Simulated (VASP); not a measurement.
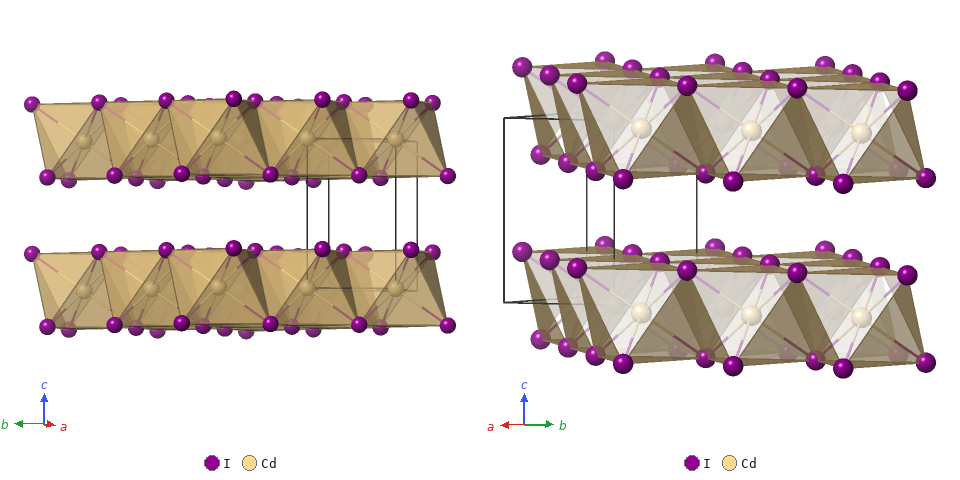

Polyhedra are drawn about Cd (bonds: Cd–I below 3.4 Å); other atoms are plain spheres. Two views of the same piece.

The compound is CdI₂ (space group P-3m1, No. 164), taken as an entry of the Crystallography Open Database, as set up for an electronic-structure calculation.

**What figure surrounds each Cd atom, and what does it share with the other drawn polyhedra?**

Cd: CdI6 octahedron, sharing edges with six neighbours.

**How do these polyhedra hang together as a whole?**

They form layers of edge-sharing octahedra parallel to (001).

Run time: the PBEsol single point behind this (3 atoms in its input) took 36 s of wall time on one MPI rank of Intel Xeon Platinum 8559C (Emerald Rapids). The host was shared with other jobs, which can slow a run.
